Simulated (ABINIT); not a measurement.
# Geometry relaxation, with input and output: AlN (part 1 of 2)

System: AlN (F-43m, 2 atoms in the cell).
Method: Kohn-Sham DFT of a periodic cell, PBE, JTH PAW PBE v2.0, no spin polarisation (ABINIT 10.8.3).

The structure derives from a Materials Project entry.

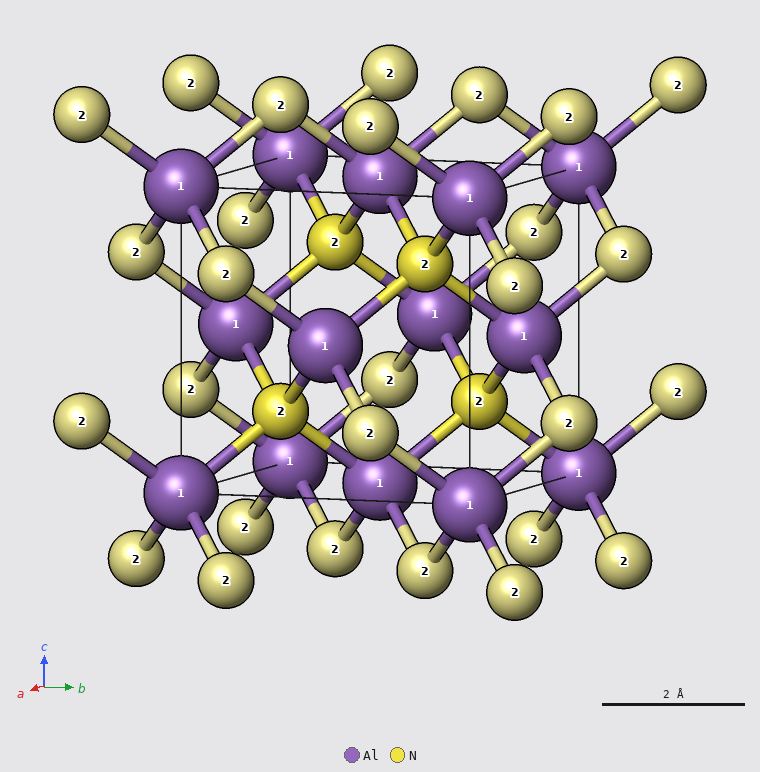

*The structure as given in the input (ball-and-stick view of the cell 4 times as large as that of the calculation, set on its symmetry axes, seen slightly off an axis; neighbours outside the cell are drawn fainter; atoms are numbered from 1 in the order of the input). An atom can appear more than once, as a periodic image.*

Near neighbours in the periodic cell (some may lie outside the picture): Al has 4 N at 1.89 Å; N has 4 Al at 1.89 Å.

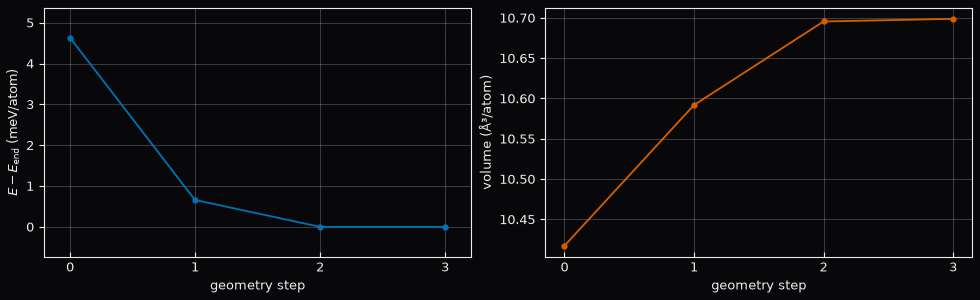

*Progress of the relaxation, step by step (steps are counted from 0).*

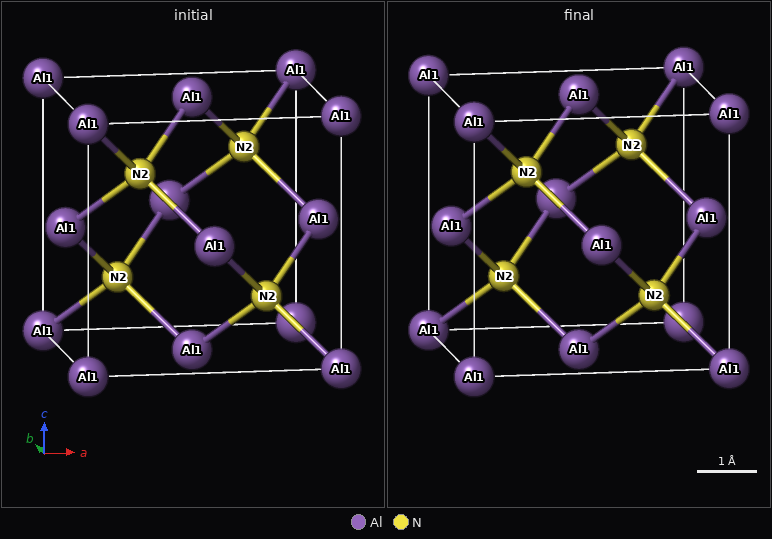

*Before (left) and after (right) the relaxation, at one scale (ball-and-stick view of the cell 4 times as large as that of the calculation, set on its symmetry axes, seen slightly off an axis).*

No atom moves by more than 0.005 Å relative to the cell. Cell: a = b = c 4.368 → 4.407 Å (+0.9 %). Volume +2.7 %. Among the contacts that change: Al1–N2 1.891 → 1.908 Å. The space group stays F-43m (No. 216). After 3 geometry steps the energy has fallen by 4.6 meV per atom. All forces vanish by symmetry, so only the cell relaxes. (Atoms are counted from 1 in the order of the input.)

The input that produced these results follows, with the program's output.

## The input
```
# Pseudopotentials
pp_dirpath "./"
pseudos "Al.GGA_PBE-JTH.xml, N.GGA_PBE-JTH.xml"

# Structure
acell 3*1.0
rprim
     0.0000000000     4.1271496856     4.1271496856
     4.1271496856     0.0000000000     4.1271496856
     4.1271496856     4.1271496856     0.0000000000
ntypat 2
znucl 13 7
natom 2
typat 1 2
xred
     0.0000000000     0.0000000000     0.0000000000
     0.2500000000     0.2500000000     0.2500000000
chkprim 0
chksymtnons 0
tolsym 1.0e-6

# Plane-wave basis
ecut 707.496042 eV
pawecutdg 48.0
pawxcdev 0

# k points
kptopt 1
ngkpt 10 10 10
nshiftk 1
shiftk 0.0 0.0 0.0

# Exchange and correlation
ixc 11

# Bands and occupations
nband 8
occopt 3
tsmear 0.05 eV

# SCF cycle
nstep 100
tolvrs 1.0e-9

# Output
iomode 3
prtwf 0
prtden 0
prteig 0
prtebands 0
enunit 1

# Relaxation
ionmov 22
ntime 60
tolmxf 5.0e-5
optcell 2
dilatmx 1.08
ecutsm 0.5
```

Launch command:
```bash
abinit run.abi > log 2>&1
```

## What the program printed
```
.Version 10.8.3 of ABINIT
 Symmetries : space group F-4 3 m (#216); Bravais cF (face-center cubic)
================================================================================
 Values of the parameters that define the memory need of the present run
     intxc =       0    ionmov =      22      iscf =      17    lmnmax =       8
     lnmax =       4     mgfft =      30  mpssoang =       2    mqgrid =    3001
     natom =       2  nloc_mem =       2    nspden =       1   nspinor =       1
    nsppol =       1      nsym =      24    n1xccc =       1    ntypat =       2
    occopt =       3   xclevel =       2
       mpw =        1130          nfft =       27000          nkpt =          47
 PAW method is used; the additional fine FFT grid is defined by:
   mgfftf=        40    nfftf =     64000
================================================================================
================================================================================

--------------------------------------------------------------------------------
------------- Echo of variables that govern the present computation ------------
--------------------------------------------------------------------------------
 -outvars: echo values of preprocessed input variables --------
            acell      1.0000000000E+00  1.0000000000E+00  1.0000000000E+00 Bohr
              amu      2.69815390E+01  1.40067400E+01
          chkprim           0
      chksymtnons           0
          dilatmx      1.08000000E+00
             ecut      2.60000000E+01 Hartree
           ecutsm      5.00000000E-01 Hartree
           enunit           1
           ionmov          22
              ixc          11
         kptrlatt       10    0    0      0   10    0      0    0   10
          kptrlen      5.83667106E+01
            natom           2
            nband           8
            ngfft          30      30      30
          ngfftdg          40      40      40
             nkpt          47
            nstep         100
             nsym          24
            ntime          60
           ntypat           2
           occopt           3
          optcell           2
        pawecutdg      4.80000000E+01 Hartree
         pawxcdev           0
           prtden           0
        prtebands           0
           prteig           0
            prtwf           0
            rprim      0.0000000000E+00  4.1271496856E+00  4.1271496856E+00
                       4.1271496856E+00  0.0000000000E+00  4.1271496856E+00
                       4.1271496856E+00  4.1271496856E+00  0.0000000000E+00
          spgroup         216
           tolsym      1.00000000E-06
           tolvrs      1.00000000E-09
           tsmear      1.83746611E-03 Hartree
            typat      1  2
           useylm           1
           xangst      0.0000000000E+00  0.0000000000E+00  0.0000000000E+00
                       1.0919967791E+00  1.0919967791E+00  1.0919967791E+00
            xcart      0.0000000000E+00  0.0000000000E+00  0.0000000000E+00
                       2.0635748428E+00  2.0635748428E+00  2.0635748428E+00
             xred      0.0000000000E+00  0.0000000000E+00  0.0000000000E+00
                       2.5000000000E-01  2.5000000000E-01  2.5000000000E-01
            znucl       13.00000    7.00000

================================================================================

 chkinp: Checking input parameters for consistency.

================================================================================
== DATASET  1 ==================================================================

--- !DatasetInfo
iteration_state: {dtset: 1, }
dimensions: {natom: 2, nkpt: 47, mband: 8, nsppol: 1, nspinor: 1, nspden: 1, mpw: 1130, }
cutoff_energies: {ecut:  26.0, pawecutdg:  48.0, }
electrons: {nelect:   8.00000000E+00, charge:   0.00000000E+00, occopt:   3.00000000E+00, tsmear:   1.83746611E-03, }
meta: {optdriver: 0, ionmov: 22, optcell: 2, iscf: 17, paral_kgb: 0, }
...

 Exchange-correlation functional for the present dataset will be:
  GGA: Perdew-Burke-Ernzerhof functional - ixc=11
  J.P.Perdew, K.Burke, M.Ernzerhof, PRL 77, 3865 (1996)

 Real(R)+Recip(G) space primitive vectors, cartesian coordinates (Bohr,Bohr^-1):
 R(1)=  0.0000000  4.1271497  4.1271497  G(1)= -0.1211490  0.1211490  0.1211490
 R(2)=  4.1271497  0.0000000  4.1271497  G(2)=  0.1211490 -0.1211490  0.1211490
 R(3)=  4.1271497  4.1271497  0.0000000  G(3)=  0.1211490  0.1211490 -0.1211490
 Unit cell volume ucvol=  1.4059849E+02 bohr^3
 Angles (23,13,12)=  6.00000000E+01  6.00000000E+01  6.00000000E+01 degrees

 Coarse grid specifications (used for wave-functions):

 getcut: wavevector=  0.0000  0.0000  0.0000  ngfft=  30  30  30
         ecut(hartree)=     30.326   => boxcut(ratio)=   2.07569

 Fine grid specifications (used for densities):

 getcut: wavevector=  0.0000  0.0000  0.0000  ngfft=  40  40  40
         ecut(hartree)=     55.987   => boxcut(ratio)=   2.03463

--- Pseudopotential description ------------------------------------------------
- pspini: atom type   1  psp file is ./Al.GGA_PBE-JTH.xml
 Pseudopotential format is: paw10
 basis_size (lnmax)=  4 (lmn_size=  8), orbitals=   0   0   1   1
 Spheres core radius: rc_sph= 1.90363307
 Shapefunction is SIN type: shapef(r)=[sin(pi*r/rshp)/(pi*r/rshp)]**2
 Radius for shape functions =  1.60786206
 Compensation charge density is not taken into account in XC energy/potential

- pspini: atom type   2  psp file is ./N.GGA_PBE-JTH.xml
 Pseudopotential format is: paw10
 basis_size (lnmax)=  4 (lmn_size=  8), orbitals=   0   0   1   1
 Spheres core radius: rc_sph= 1.20497474
 Shapefunction is SIN type: shapef(r)=[sin(pi*r/rshp)/(pi*r/rshp)]**2
 Radius for shape functions =  1.00243812
 Compensation charge density is not taken into account in XC energy/potential

  -4.47066277E+00                                ecore*ucvol(ha*bohr**3)
--------------------------------------------------------------------------------

================================================================================

=== [ionmov=22] Limited-memory Broyden-Fletcher-Goldfarb-Shanno method
================================================================================

--- Iteration: ( 1/60) Internal Cycle: (1/1)
--------------------------------------------------------------------------------

---SELF-CONSISTENT-FIELD CONVERGENCE--------------------------------------------

--- !BeginCycle
iteration_state: {dtset: 1, itime: 1, icycle: 1, }
solver: {iscf: 17, nstep: 100, nline: 4, wfoptalg: 10, }
tolerances: {tolvrs: 1.00E-09, }
...

     iter   Etot(hartree)      deltaE(h)  residm     nres2
 ETOT  1  -12.295987127318    -1.230E+01 1.281E-01 4.208E+01
 ETOT  2  -12.241552371389     5.443E-02 4.628E-03 9.930E+00
 ETOT  3  -12.233688918784     7.863E-03 7.889E-04 9.213E-01
 ETOT  4  -12.233851143082    -1.622E-04 1.666E-03 3.501E-02
 ETOT  5  -12.233832447116     1.870E-05 4.215E-05 1.988E-03
 ETOT  6  -12.233838417792    -5.971E-06 1.553E-04 4.121E-04
 ETOT  7  -12.233838200141     2.177E-07 1.315E-05 1.258E-05
 ETOT  8  -12.233838184217     1.592E-08 6.976E-05 7.754E-07
 ETOT  9  -12.233838184448    -2.309E-10 5.623E-06 6.309E-09
 ETOT 10  -12.233838184458    -1.041E-11 2.856E-05 1.361E-08
 ETOT 11  -12.233838184447     1.086E-11 2.355E-06 2.844E-10

 At SCF step   11       nres2   =  2.84E-10 < tolvrs=  1.00E-09 =>converged.

 Cartesian components of stress tensor (hartree/bohr^3)
  sigma(1 1)= -1.85157602E-04  sigma(3 2)=  0.00000000E+00
  sigma(2 2)= -1.85157602E-04  sigma(3 1)=  0.00000000E+00
  sigma(3 3)= -1.85157602E-04  sigma(2 1)=  0.00000000E+00

--- !ResultsGS
iteration_state: {dtset: 1, itime: 1, icycle: 1, }
comment   : Summary of ground state results
lattice_vectors:
- [  0.0000000,   4.1271497,   4.1271497, ]
- [  4.1271497,   0.0000000,   4.1271497, ]
- [  4.1271497,   4.1271497,   0.0000000, ]
lattice_lengths: [   5.83667,    5.83667,    5.83667, ]
lattice_angles: [ 60.000,  60.000,  60.000, ] # degrees, (23, 13, 12)
lattice_volume:   1.4059849E+02
convergence: {deltae:  1.086E-11, res2:  2.844E-10, residm:  2.355E-06, diffor: null, }
etotal    :  -1.22338382E+01
entropy   :   0.00000000E+00
fermie    :   3.12101358E-01
cartesian_stress_tensor: # hartree/bohr^3
- [ -1.85157602E-04,   0.00000000E+00,   0.00000000E+00, ]
- [  0.00000000E+00,  -1.85157602E-04,   0.00000000E+00, ]
- [  0.00000000E+00,   0.00000000E+00,  -1.85157602E-04, ]
pressure_GPa:   5.4475E+00
xred      :
- [  0.0000E+00,   0.0000E+00,   0.0000E+00, Al]
- [  2.5000E-01,   2.5000E-01,   2.5000E-01,  N]
cartesian_forces: # hartree/bohr
- [  1.58008569E-29,   7.64557591E-30,  -3.10920087E-29, ]
- [ -1.58008569E-29,  -7.64557591E-30,   3.10920087E-29, ]
force_length_stats: {min:   3.57048304E-29, max:   3.57048304E-29, mean:   3.57048304E-29, }
...

 Integrated electronic density in atomic spheres:
 ------------------------------------------------
 Atom  Sphere_radius  Integrated_density
    1        1.90363          0.89994852
    2        1.20497          2.64076893

---OUTPUT-----------------------------------------------------------------------

 Cartesian coordinates (xcart) [bohr]
  0.00000000000000E+00  0.00000000000000E+00  0.00000000000000E+00
  2.06357484280000E+00  2.06357484280000E+00  2.06357484280000E+00
 Reduced coordinates (xred)
  0.00000000000000E+00  0.00000000000000E+00  0.00000000000000E+00
  2.50000000000000E-01  2.50000000000000E-01  2.50000000000000E-01
 Cartesian forces (fcart) [Ha/bohr]; max,rms= 3.10920E-29 2.06142E-29 (free atoms)
  1.58008568784899E-29  7.64557590894674E-30 -3.10920086963834E-29
 -1.58008568784899E-29 -7.64557590894674E-30  3.10920086963834E-29
 Gradient of E wrt nuclear positions in reduced coordinates (gred)
  9.67669377071108E-29  6.31088724176810E-29 -9.67669377071108E-29
 -9.67669377071108E-29 -6.31088724176809E-29  9.67669377071108E-29
 Scale of Primitive Cell (acell) [bohr]
  1.00000000000000E+00  1.00000000000000E+00  1.00000000000000E+00
 Real space primitive translations (rprimd) [bohr]
  0.00000000000000E+00  4.12714968560000E+00  4.12714968560000E+00
  4.12714968560000E+00  0.00000000000000E+00  4.12714968560000E+00
  4.12714968560000E+00  4.12714968560000E+00  0.00000000000000E+00
 Unitary Cell Volume (ucvol) [Bohr^3]=  1.40598490107510E+02
 Angles (23,13,12)= [degrees]
  6.00000000000000E+01  6.00000000000000E+01  6.00000000000000E+01
 Lengths [Bohr]
  5.83667105931938E+00  5.83667105931938E+00  5.83667105931938E+00
 Stress tensor in cartesian coordinates (strten) [Ha/bohr^3]
 -1.85157601983358E-04  0.00000000000000E+00  0.00000000000000E+00
  0.00000000000000E+00 -1.85157601983358E-04  0.00000000000000E+00
  0.00000000000000E+00  0.00000000000000E+00 -1.85157601983358E-04
 Total energy (etotal) [Ha]= -1.22338381844473E+01

--- Iteration: ( 2/60) Internal Cycle: (1/1)
--------------------------------------------------------------------------------

---SELF-CONSISTENT-FIELD CONVERGENCE--------------------------------------------

--- !BeginCycle
iteration_state: {dtset: 1, itime: 2, icycle: 1, }
solver: {iscf: 17, nstep: 100, nline: 4, wfoptalg: 10, }
tolerances: {tolvrs: 1.00E-09, }
...

     iter   Etot(hartree)      deltaE(h)  residm     nres2
 ETOT  1  -12.234982739242    -1.223E+01 3.614E-06 5.304E-01
 ETOT  2  -12.234363312587     6.194E-04 6.541E-06 2.047E-01
 ETOT  3  -12.234127381913     2.359E-04 1.786E-05 8.324E-03
 ETOT  4  -12.234130292970    -2.911E-06 4.296E-06 2.257E-04
 ETOT  5  -12.234130116060     1.769E-07 5.608E-07 1.333E-05
 ETOT  6  -12.234130178539    -6.248E-08 1.597E-06 2.860E-06
 ETOT  7  -12.234130176069     2.470E-09 2.987E-07 3.070E-08
 ETOT  8  -12.234130176163    -9.466E-11 8.460E-07 4.015E-09
 ETOT  9  -12.234130176164    -3.126E-13 1.557E-07 3.738E-10

 At SCF step    9       nres2   =  3.74E-10 < tolvrs=  1.00E-09 =>converged.

 Cartesian components of stress tensor (hartree/bohr^3)
  sigma(1 1)= -6.74729972E-05  sigma(3 2)=  0.00000000E+00
  sigma(2 2)= -6.74729972E-05  sigma(3 1)=  0.00000000E+00
  sigma(3 3)= -6.74729972E-05  sigma(2 1)=  0.00000000E+00
```
